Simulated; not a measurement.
**Single-point calculation, with input and output: FeS$_{2}$ (part 1 of 3)**

The run: single-point calculation of FeS$_{2}$ (Pa-3, 12 atoms in the cell). Method and program: DFT PBE+U, scalar-relativistic, plane waves, PAW, Ueff = 4 eV on Fe d, spin-polarised.

The structure derives from an entry of the Crystallography Open Database. Figures and captions count atoms from 1; the log counts them from 0 in places.

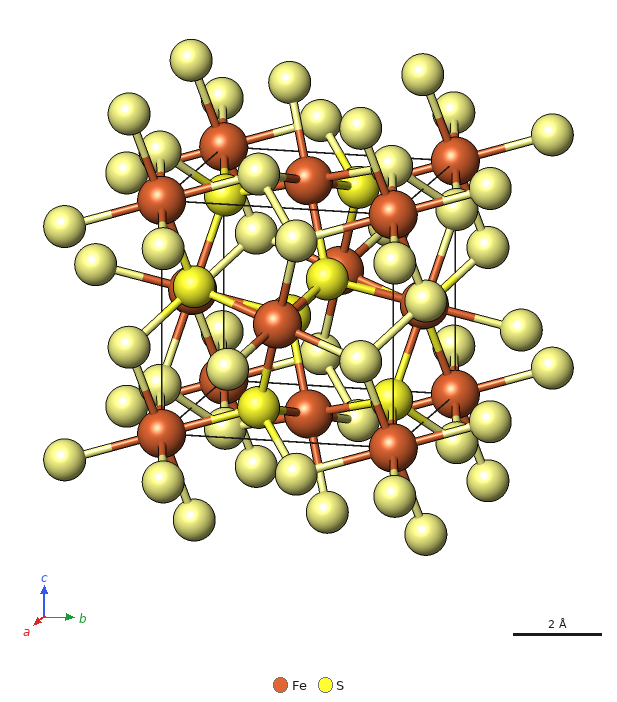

Figure 1. The structure (ball-and-stick view of the cell of the calculation, seen slightly off an axis; neighbours outside the cell are drawn fainter). An atom can appear more than once, as a periodic image. Near neighbours in the periodic cell (some may lie outside the picture): Fe has 6 S at 2.31 Å; S has 3 Fe at 2.31 Å and 1 S at 2.12 Å.

**The input**
```yaml
crystal:
  lattice:
    - [5.5065395492, 0.0, 0.0]
    - [0.0, 5.5065395492, 0.0]
    - [0.0, 0.0, 5.5065395492]
  atoms:
    - { symbol: Fe, position: [0.0, 0.0, 0.0], spin: 4.0 }
    - { symbol: Fe, position: [0.5, 0.0, 0.5], spin: 4.0 }
    - { symbol: Fe, position: [0.5, 0.5, 0.0], spin: -4.0 }
    - { symbol: Fe, position: [0.0, 0.5, 0.5], spin: -4.0 }
    - { symbol: S, position: [0.389094225, 0.389094225, 0.389094225] }
    - { symbol: S, position: [0.110905775, 0.610905775, 0.889094225] }
    - { symbol: S, position: [0.889094225, 0.110905775, 0.610905775] }
    - { symbol: S, position: [0.610905775, 0.889094225, 0.110905775] }
    - { symbol: S, position: [0.610905775, 0.610905775, 0.610905775] }
    - { symbol: S, position: [0.889094225, 0.389094225, 0.110905775] }
    - { symbol: S, position: [0.110905775, 0.889094225, 0.389094225] }
    - { symbol: S, position: [0.389094225, 0.110905775, 0.889094225] }
basis:
  ecutwfc: 420
  ecutrho_ratio: 4
kpoints:
  mp_grid: { grid: [3, 3, 3] }
hamiltonian:
  xc: pbe
  hubbard: { sites: [{ species: Fe, l: d, u_eff: 4.0 }] }
scf:
  occupations: { method: gaussian, width: 0.05 }
output:
  forces: true
  stress: true
  eigenvalues: true
  populations: true
  hubbard: { sites: [{ species: Fe, l: d }] }
magnetization:
  spin_polarized: true
```

Run on 8 threads of AMD EPYC (Zen 5), 128 GiB of memory available, shared host.

Launch command:
```bash
dft run input.yaml --threads 8 --pin off --max-ram 22528MiB --backend cpu --events-out ev --progress --plain --runs-dir out
```

**The program's output**
```
Fe: projections on atomic orbitals take those of the free atom [Ne] 3s2 3p6 3d6 4s2, of charge +0.00 (hamiltonian.pseudopotentials.projection_atoms); the dataset's partial waves leave at most 1.1e-6 of an orbital's norm unspanned inside its sphere
S: projections on atomic orbitals take those of the free atom [Ne] 3s2 3p4, of charge +0.00 (hamiltonian.pseudopotentials.projection_atoms); the dataset's partial waves leave at most 1.6e-7 of an orbital's norm unspanned inside its sphere
Engine: dft, x86_64-unknown-linux-gnu
Pseudopotentials: kind: paw
Pseudopotential: Fe, paw, valence charge 16, recommended cutoff 420 eV (normal), Fe.paw
Pseudopotential: S, paw, valence charge 6, recommended cutoff 420 eV (normal), S.paw
Functional definition: PBE
  parameter kappa = 0.804
  parameter beta = 0.06672455060314922
  exchange = pbe_x(kappa = kappa, mu = beta*pi^2/3)
  correlation = pbe_c(beta = beta)
Crystal: 12 atoms, lattice volume = 166.969 Å³
Basis set: ecut = 420 eV, 3239 PW (Γ), exchange–correlation on 80×80×80 points (8 copies of the dense FFT grid, shifted against one another)
Bands: 77, of which v1, the nominal top of the filled ones, is band 56 counted from 1 (55 counted from 0)
Symmetry: 4 space group operations
Space group: P21/c (ITA 14), of the structure as read, at distance tolerance 5.5e-5 Å
Magnetic group: BNS 61.436 (UNI 534), of the structure as read, at distance tolerance 5.5e-5 Å
k-points: 10 of 27
Non-local potential: Fe, projectors of the file, l = 0: 3, l = 1: 2, l = 2: 3, l = 3: 1
Non-local potential: S, projectors of the file, l = 0: 2, l = 1: 2, l = 2: 2
PAW form: soft (Blöchl's): semilocal exchange-correlation on the pseudo side does not see the compensation charge
PAW one-centre angular grid: Fe, 590 points (default); XC on 64 Gauss nodes
PAW one-centre angular grid: S, 110 points (default); XC on 64 Gauss nodes
Initial density: superposition of atomic densities (chi_scale 0.1, normalization cell, long waves kept (reshape's long-wave potential 0.00 eV rms))
Starting moments: Σ|m| = 16 μB on 4 of 12 sites
Starting magnetic order: altermagnet, d-wave, planar spin-momentum locking; spin-degenerate planes through Γ normal to [0 1 0], [1 0 0] of the run's lattice
Initial wavefunctions: pseudopotential atomic-orbital guess
Functional: x = pbe(κ = 0.804, μ = 0.2195149727645171), c = pbe(β = 0.06672455060314922)
SCF iter   1: F=—  HF=-25128.751992 eV  |F-HF|=—  |Δ(HF+E_count)|=         —  Δρ=5.11e-2 (↑5.11e-2 ↓5.11e-2)  dr2=9.68e0  dr2_m=2.16e0  M=-0.000 μB ∫|m|=12.788 μB  β_m=0.30  ethr=3.10e-3  ⟨swp⟩=6.0  Hψ=5980  notcnv=0  defer=37
preconditioner: auto → Resta (q_TF=auto, 2.553 Å⁻¹)  ε∞=7.2  [insulator: Δε(μ)=0.051 eV  Ē_g=10.322 eV  σ=0.050 eV  W_gap=0.51  n_scr=56 (ndim 8)  ℏωp=25.7 eV  f_vac=0.000  D(μ)=9.92/eV (n_scr^D=92)  ε∞_Penn≈7.2]
spin=Collinear: Resta preconditioning applied to the charge; magnetization (m = ρ↑ − ρ↓) channel mixes plain (no charge-response kernel on spin).
SCF iter   2: F=—  HF=-25128.775817 eV  |F-HF|=—  |Δ(HF+E_count)|=   2.38e-2  Δρ=2.87e-2 (↑2.87e-2 ↓2.87e-2)  dr2=1.78e0  dr2_m=5.39e-1  M=-0.002 μB ∫|m|=13.711 μB  β_m=0.30  ethr=3.10e-3  ⟨swp⟩=2.5  Hψ=2483  notcnv=0  defer=262
preconditioner: auto → Kerker (q_TF=auto, 2.553 Å⁻¹)  [metal: Δε(μ)=0.015 eV  Ē_g=10.299 eV  σ=0.050 eV  W_gap=0.17  n_scr=56 (ndim 8)  ℏωp=25.7 eV  f_vac=0.000  D(μ)=5.21/eV (n_scr^D=32)]
spin=Collinear: Kerker preconditioning applied to the charge; magnetization (m = ρ↑ − ρ↓) channel mixes plain (no charge-response kernel on spin).
SCF iter   3: F=—  HF=-25129.297106 eV  |F-HF|=—  |Δ(HF+E_count)|=   5.21e-1  Δρ=2.59e-2 (↑2.59e-2 ↓2.59e-2)  dr2=1.40e0  dr2_m=5.98e-1  M=-0.000 μB ∫|m|=13.381 μB  β_m=0.30  ethr=1.59e-3  ⟨swp⟩=2.0  Hψ=1766  notcnv=0  defer=280
SCF iter   4: F=—  HF=-25129.724017 eV  |F-HF|=—  |Δ(HF+E_count)|=   4.27e-1  Δρ=1.56e-2 (↑1.56e-2 ↓1.56e-2)  dr2=1.05e0  dr2_m=1.39e-1  M=-0.006 μB ∫|m|=14.008 μB  β_m=1.00  ethr=1.25e-3  ⟨swp⟩=3.1  Hψ=2615  notcnv=0  defer=276
SCF iter   5: F=—  HF=-25130.039601 eV  |F-HF|=—  |Δ(HF+E_count)|=   3.16e-1  Δρ=1.01e-2 (↑1.01e-2 ↓1.01e-2)  dr2=9.04e-2  dr2_m=1.07e-1  M=-0.002 μB ∫|m|=13.643 μB  β_m=0.30  ethr=9.40e-4  ⟨swp⟩=2.6  Hψ=1999  notcnv=0  defer=262
SCF iter   6: F=—  HF=-25130.495053 eV  |F-HF|=—  |Δ(HF+E_count)|=   4.55e-1  Δρ=1.18e-2 (↑1.18e-2 ↓1.17e-2)  dr2=2.51e-1  dr2_m=1.38e-1  M=-0.002 μB ∫|m|=13.443 μB  β_m=0.30  ethr=8.07e-5  ⟨swp⟩=2.3  Hψ=2030  notcnv=0  defer=266
SCF iter   7: F=—  HF=-25130.797435 eV  |F-HF|=—  |Δ(HF+E_count)|=   3.02e-1  Δρ=8.46e-3 (↑8.46e-3 ↓8.38e-3)  dr2=5.42e-2  dr2_m=9.02e-2  M=-0.001 μB ∫|m|=13.467 μB  β_m=1.00  ethr=8.07e-5  ⟨swp⟩=2.5  Hψ=2238  notcnv=0  defer=268
SCF iter   8: F=—  HF=-25131.011586 eV  |F-HF|=—  |Δ(HF+E_count)|=   2.14e-1  Δρ=2.97e-3 (↑2.97e-3 ↓2.97e-3)  dr2=2.66e-2  dr2_m=2.31e-3  M=-0.001 μB ∫|m|=13.467 μB  β_m=1.00  ethr=4.84e-5  ⟨swp⟩=2.3  Hψ=2654  notcnv=0  defer=264
SCF iter   9: F=—  HF=-25131.151925 eV  |F-HF|=—  |Δ(HF+E_count)|=   1.40e-1  Δρ=1.72e-3 (↑1.68e-3 ↓1.72e-3)  dr2=1.16e-2  dr2_m=1.50e-3  M=-0.001 μB ∫|m|=13.522 μB  β_m=1.00  ethr=2.37e-5  ⟨swp⟩=2.1  Hψ=2823  notcnv=0  defer=266
SCF iter  10: F=—  HF=-25131.238157 eV  |F-HF|=—  |Δ(HF+E_count)|=   8.62e-2  Δρ=1.18e-3 (↑1.18e-3 ↓1.18e-3)  dr2=1.74e-3  dr2_m=8.11e-4  M=-0.002 μB ∫|m|=13.503 μB  β_m=0.30  ethr=1.04e-5  ⟨swp⟩=2.0  Hψ=2099  notcnv=0  defer=266
SCF iter  11: F=—  HF=-25131.296260 eV  |F-HF|=—  |Δ(HF+E_count)|=   5.81e-2  Δρ=1.74e-3 (↑1.74e-3 ↓1.74e-3)  dr2=5.47e-3  dr2_m=1.30e-3  M=-0.002 μB ∫|m|=13.493 μB  β_m=0.30  ethr=1.55e-6  ⟨swp⟩=2.1  Hψ=2021  notcnv=0  defer=254
Mixer restart at iter 11: flushing history
spin-set hold released at iteration 11 (site moments contracting): the magnetisation degrees of freedom join the quasi-Newton model from the next iteration; the mixer history was flushed
SCF iter  12: F=—  HF=-25131.330377 eV  |F-HF|=—  |Δ(HF+E_count)|=   3.41e-2  Δρ=1.50e-3 (↑1.50e-3 ↓1.50e-3)  dr2=2.46e-3  dr2_m=1.33e-3  M=-0.002 μB ∫|m|=13.503 μB  β_m=0.65  ethr=1.55e-6  ⟨swp⟩=2.1  Hψ=2621  notcnv=0  defer=254
SCF iter  13: F=—  HF=-25131.385781 eV  |F-HF|=—  |Δ(HF+E_count)|=   5.54e-2  Δρ=1.63e-3 (↑1.62e-3 ↓1.63e-3)  dr2=8.82e-3  dr2_m=7.01e-4  M=-0.003 μB ∫|m|=13.508 μB  β_m=0.60  ethr=1.55e-6  ⟨swp⟩=2.6  Hψ=2726  notcnv=0  defer=254
SCF iter  14: F=—  HF=-25131.386979 eV  |F-HF|=—  |Δ(HF+E_count)|=   1.20e-3  Δρ=8.60e-4 (↑8.60e-4 ↓8.58e-4)  dr2=1.01e-3  dr2_m=5.78e-4  M=-0.003 μB ∫|m|=13.535 μB  β_m=0.80  ethr=1.55e-6  ⟨swp⟩=2.0  Hψ=3007  notcnv=0  defer=264
SCF iter  15: F=—  HF=-25131.394153 eV  |F-HF|=—  |Δ(HF+E_count)|=   7.17e-3  Δρ=6.79e-4 (↑6.79e-4 ↓6.60e-4)  dr2=4.10e-4  dr2_m=3.45e-4  M=-0.004 μB ∫|m|=13.553 μB  β_m=0.90  ethr=9.00e-7  ⟨swp⟩=2.1  Hψ=2517  notcnv=0  defer=264
SCF iter  16: F=—  HF=-25131.400642 eV  |F-HF|=—  |Δ(HF+E_count)|=   6.49e-3  Δρ=5.96e-4 (↑5.96e-4 ↓5.48e-4)  dr2=5.73e-4  dr2_m=2.25e-4  M=0.000 μB ∫|m|=13.568 μB  β_m=0.95  ethr=3.66e-7  ⟨swp⟩=2.8  Hψ=2750  notcnv=0  defer=264
SCF iter  17: F=—  HF=-25131.403042 eV  |F-HF|=—  |Δ(HF+E_count)|=   2.40e-3  Δρ=7.40e-4 (↑5.98e-4 ↓7.40e-4)  dr2=1.60e-3  dr2_m=1.90e-4  M=-0.010 μB ∫|m|=13.569 μB  β_m=0.97  ethr=3.66e-7  ⟨swp⟩=2.1  Hψ=2518  notcnv=0  defer=264
SCF iter  18: F=—  HF=-25131.404511 eV  |F-HF|=—  |Δ(HF+E_count)|=   1.47e-3  Δρ=4.50e-4 (↑4.50e-4 ↓4.39e-4)  dr2=4.10e-4  dr2_m=1.07e-4  M=-0.000 μB ∫|m|=13.559 μB  β_m=0.40  ethr=3.66e-7  ⟨swp⟩=2.1  Hψ=2499  notcnv=0  defer=264
SCF iter  19: F=—  HF=-25131.406057 eV  |F-HF|=—  |Δ(HF+E_count)|=   1.55e-3  Δρ=3.83e-4 (↑3.80e-4 ↓3.83e-4)  dr2=2.60e-4  dr2_m=8.74e-5  M=-0.002 μB ∫|m|=13.552 μB  β_m=0.27  ethr=3.66e-7  ⟨swp⟩=2.1  Hψ=2400  notcnv=0  defer=264
SCF iter  20: F=—  HF=-25131.407947 eV  |F-HF|=—  |Δ(HF+E_count)|=   1.89e-3  Δρ=2.40e-4 (↑2.40e-4 ↓2.37e-4)  dr2=7.25e-5  dr2_m=4.13e-5  M=-0.003 μB ∫|m|=13.558 μB  β_m=0.90  ethr=2.32e-7  ⟨swp⟩=2.6  Hψ=2450  notcnv=0  defer=264
SCF iter  21: F=—  HF=-25131.409601 eV  |F-HF|=—  |Δ(HF+E_count)|=   1.65e-3  Δρ=2.70e-4 (↑2.69e-4 ↓2.70e-4)  dr2=1.36e-4  dr2_m=4.99e-5  M=-0.003 μB ∫|m|=13.561 μB  β_m=0.95  ethr=6.47e-8  ⟨swp⟩=3.0  Hψ=3678  notcnv=0  defer=264
SCF iter  22: F=—  HF=-25131.409806 eV  |F-HF|=—  |Δ(HF+E_count)|=   2.05e-4  Δρ=9.53e-5 (↑9.53e-5 ↓9.25e-5)  dr2=5.92e-6  dr2_m=8.74e-6  M=-0.002 μB ∫|m|=13.553 μB  β_m=0.90  ethr=6.47e-8  ⟨swp⟩=2.0  Hψ=2497  notcnv=0  defer=264
SCF iter  23: F=—  HF=-25131.409841 eV  |F-HF|=—  |Δ(HF+E_count)|=   3.47e-5  Δρ=4.96e-5 (↑4.96e-5 ↓4.78e-5)  dr2=2.77e-6  dr2_m=1.77e-6  M=-0.002 μB ∫|m|=13.551 μB  β_m=0.95  ethr=5.28e-9  ⟨swp⟩=2.2  Hψ=2447  notcnv=0  defer=264
SCF iter  24: F=—  HF=-25131.409859 eV  |F-HF|=—  |Δ(HF+E_count)|=   1.82e-5  Δρ=3.62e-5 (↑3.62e-5 ↓3.44e-5)  dr2=1.17e-6  dr2_m=9.69e-7  M=-0.002 μB ∫|m|=13.551 μB  β_m=0.97  ethr=2.47e-9  ⟨swp⟩=2.5  Hψ=2437  notcnv=0  defer=264
SCF iter  25: F=—  HF=-25131.409874 eV  |F-HF|=—  |Δ(HF+E_count)|=   1.44e-5  Δρ=3.69e-5 (↑3.69e-5 ↓3.29e-5)  dr2=2.64e-6  dr2_m=6.99e-7  M=-0.002 μB ∫|m|=13.552 μB  β_m=0.99  ethr=1.04e-9  ⟨swp⟩=2.8  Hψ=2491  notcnv=0  defer=264
SCF iter  26: F=—  HF=-25131.409884 eV  |F-HF|=—  |Δ(HF+E_count)|=   9.72e-6  Δρ=4.28e-5 (↑4.28e-5 ↓3.50e-5)  dr2=4.62e-6  dr2_m=7.28e-7  M=-0.002 μB ∫|m|=13.552 μB  β_m=0.99  ethr=1.04e-9  ⟨swp⟩=2.5  Hψ=2433  notcnv=0  defer=264
SCF iter  27: F=—  HF=-25131.409898 eV  |F-HF|=—  |Δ(HF+E_count)|=   1.44e-5  Δρ=4.79e-5 (↑4.29e-5 ↓4.79e-5)  dr2=7.72e-6  dr2_m=6.68e-7  M=-0.002 μB ∫|m|=13.551 μB  β_m=0.81  ethr=1.04e-9  ⟨swp⟩=2.9  Hψ=2500  notcnv=0  defer=264
SCF iter  28: F=—  HF=-25131.409912 eV  |F-HF|=—  |Δ(HF+E_count)|=   1.46e-5  Δρ=3.40e-5 (↑3.40e-5 ↓2.83e-5)  dr2=1.63e-6  dr2_m=6.79e-7  M=-0.002 μB ∫|m|=13.552 μB  β_m=0.32  ethr=1.04e-9  ⟨swp⟩=3.0  Hψ=2941  notcnv=0  defer=264
SCF iter  29: F=—  HF=-25131.409925 eV  |F-HF|=—  |Δ(HF+E_count)|=   1.29e-5  Δρ=2.58e-5 (↑2.58e-5 ↓2.39e-5)  dr2=7.83e-7  dr2_m=4.44e-7  M=-0.002 μB ∫|m|=13.552 μB  β_m=0.32  ethr=1.04e-9  ⟨swp⟩=2.5  Hψ=2449  notcnv=0  defer=264
SCF iter  30: F=—  HF=-25131.409946 eV  |F-HF|=—  |Δ(HF+E_count)|=   2.04e-5  Δρ=2.00e-5 (↑2.00e-5 ↓1.82e-5)  dr2=5.70e-7  dr2_m=2.63e-7  M=-0.002 μB ∫|m|=13.552 μB  β_m=0.63  ethr=6.99e-10  ⟨swp⟩=3.0  Hψ=3196  notcnv=0  defer=264
SCF iter  31: F=—  HF=-25131.409974 eV  |F-HF|=—  |Δ(HF+E_count)|=   2.81e-5  Δρ=1.16e-5 (↑1.16e-5 ↓1.00e-5)  dr2=1.24e-7  dr2_m=9.65e-8  M=-0.001 μB ∫|m|=13.552 μB  β_m=0.95  ethr=5.09e-10  ⟨swp⟩=3.9  Hψ=3579  notcnv=0  defer=264
SCF iter  32: F=—  HF=-25131.409981 eV  |F-HF|=—  |Δ(HF+E_count)|=   6.92e-6  Δρ=7.17e-6 (↑7.17e-6 ↓6.25e-6)  dr2=4.88e-8  dr2_m=3.55e-8  M=-0.001 μB ∫|m|=13.552 μB  β_m=0.98  ethr=8.93e-11  ⟨swp⟩=12.2  Hψ=9097  notcnv=0
SCF iter  33: F=—  HF=-25131.409982 eV  |F-HF|=—  |Δ(HF+E_count)|=   9.82e-7  Δρ=6.22e-6 (↑5.99e-6 ↓6.22e-6)  dr2=1.00e-7  dr2_m=1.97e-8  M=-0.001 μB ∫|m|=13.551 μB  β_m=0.99  ethr=4.36e-11  ⟨swp⟩=5.5  Hψ=6187  notcnv=0
SCF iter  34: F=-25131.409982 eV  HF=-25131.409982 eV  |F-HF|=2.00e-8  |Δ(HF+E_count)|=   1.47e-7  Δρ=3.08e-6 (↑3.08e-6 ↓2.81e-6)  dr2=3.52e-8  dr2_m=3.19e-9  M=-0.001 μB ∫|m|=13.552 μB  ethr=4.36e-11  ⟨swp⟩=1.9  Hψ=4323  notcnv=0
SCF 1 converged in 34 iterations: F = -25131.409982 eV  dr2 = 3.52e-8
  greatest PAW one-centre occupation: 1.004 electrons in one spin orbital (limit 2), on the Fe atom at site 0 (counted from 0), in its partial waves of l = 1
Initial density: read from a saved state, or passed on in memory by an earlier SCF of this step, an earlier step, the calling program or the single point that the run made first
Starting moments: Σ|m| = 16 μB on 4 of 12 sites; this step starts from the density that it was given
Initial wavefunctions: those read from a saved state, or passed on in memory by an earlier step or the calling program
iter 1 solved again at ethr=3.14e-11 eV; its pass at ethr=8.93e-7 eV (dr2=3.51e-8 eV) is discarded
SCF iter   1: F=—  HF=-25131.409982 eV  |F-HF|=—  |Δ(HF+E_count)|=         —  Δρ=3.08e-6 (↑3.08e-6 ↓2.81e-6)  dr2=3.51e-8  dr2_m=3.19e-9  M=-0.001 μB ∫|m|=13.552 μB  ethr=3.14e-11  ⟨swp⟩=1.0  Hψ=5940  notcnv=0
preconditioner: auto → Kerker (q_TF=auto, 2.553 Å⁻¹)  [metal: Δε(μ)=0.019 eV  Ē_g=10.406 eV  σ=0.050 eV  W_gap=0.22  n_scr=56 (ndim 8)  ℏωp=25.7 eV  f_vac=0.000  D(μ)=3.34/eV (n_scr^D=18)]
spin=Collinear: Kerker preconditioning applied to the charge; magnetization (m = ρ↑ − ρ↓) channel mixes plain (no charge-response kernel on spin).
SCF iter   2: F=—  HF=-25133.660592 eV  |F-HF|=—  |Δ(HF+E_count)|=    2.25e0  Δρ=3.39e-2 (↑3.38e-2 ↓3.39e-2)  dr2=5.68e0  dr2_m=1.32e-1  M=0.000 μB ∫|m|=0.414 μB  ethr=8.93e-7  ⟨swp⟩=1.1  Hψ=9434  notcnv=0
preconditioner: auto → Resta (q_TF=auto, 2.553 Å⁻¹)  ε∞=7.7  [insulator: Δε(μ)=2.301 eV  Ē_g=9.920 eV  σ=0.050 eV  W_gap=1.00  n_scr=56 (ndim 8)  ℏωp=25.7 eV  f_vac=0.000  D(μ)=0.00/eV (n_scr^D=0)  ε∞_Penn≈7.7]
spin=Collinear: Resta preconditioning applied to the charge; magnetization (m = ρ↑ − ρ↓) channel mixes plain (no charge-response kernel on spin).
SCF iter   3: F=—  HF=-25132.945606 eV  |F-HF|=—  |Δ(HF+E_count)|=   7.15e-1  Δρ=1.23e-2 (↑1.23e-2 ↓1.23e-2)  dr2=5.23e-1  dr2_m=3.38e-2  M=0.000 μB ∫|m|=0.238 μB  ethr=1.12e-5  ⟨swp⟩=1.0  Hψ=6061  notcnv=0
SCF iter   4: F=—  HF=-25132.838791 eV  |F-HF|=—  |Δ(HF+E_count)|=   1.07e-1  Δρ=5.41e-4 (↑5.39e-4 ↓5.41e-4)  dr2=1.17e-3  dr2_m=1.72e-4  M=0.000 μB ∫|m|=0.082 μB  ethr=2.17e-6  ⟨swp⟩=1.0  Hψ=4683  notcnv=0
SCF iter   5: F=—  HF=-25132.839033 eV  |F-HF|=—  |Δ(HF+E_count)|=   2.42e-4  Δρ=5.43e-5 (↑5.41e-5 ↓5.43e-5)  dr2=1.39e-5  dr2_m=1.22e-6  M=0.000 μB ∫|m|=0.014 μB  ethr=8.93e-7  ⟨swp⟩=1.0  Hψ=3834  notcnv=0
SCF iter   6: F=—  HF=-25132.839036 eV  |F-HF|=—  |Δ(HF+E_count)|=   3.31e-6  Δρ=1.25e-5 (↑1.25e-5 ↓1.25e-5)  dr2=6.75e-7  dr2_m=3.63e-8  M=0.000 μB ∫|m|=0.005 μB  ethr=1.51e-8  ⟨swp⟩=1.1  Hψ=3944  notcnv=0
SCF iter   7: F=-25132.839036 eV  HF=-25132.839036 eV  |F-HF|=1.81e-8  |Δ(HF+E_count)|=   3.81e-7  Δρ=2.22e-6 (↑2.20e-6 ↓2.22e-6)  dr2=2.94e-8  dr2_m=2.73e-9  M=0.000 μB ∫|m|=0.002 μB  ethr=8.93e-11  ⟨swp⟩=2.0  Hψ=4280  notcnv=0
this SCF's setup event announced max_iter 8: a cap that the engine derives, which gives way to 166 iterations because this look along open shells stands lower than the state that it set out from. From here on the SCF can send more iterations than it announced.
SCF iter   8: F=-25132.839036 eV  HF=-25132.839036 eV  |F-HF|=1.81e-8  |Δ(HF+E_count)|=  3.27e-11  Δρ=2.22e-6 (↑2.20e-6 ↓2.22e-6)  dr2=2.95e-8  dr2_m=2.74e-9  M=0.000 μB ∫|m|=0.002 μB  ethr=2.63e-11  ⟨swp⟩=1.2  Hψ=4766  notcnv=0
SCF 2 converged in 8 iterations: F = -25132.839036 eV  dr2 = 2.95e-8
  greatest PAW one-centre occupation: 1.000 electrons in one spin orbital (limit 2), on the Fe atom at site 3 (counted from 0), in its partial waves of l = 1
iter 1 solved again at ethr=3.14e-11 eV; its pass at ethr=8.93e-7 eV (dr2=3.51e-8 eV) is discarded
```

Time and hardware: the PBE+U single point behind this (12 atoms in its input) took 25 s of wall time on 8 threads of AMD EPYC 9R45 (Zen 5). The machine was shared with other jobs. The program was a development build.
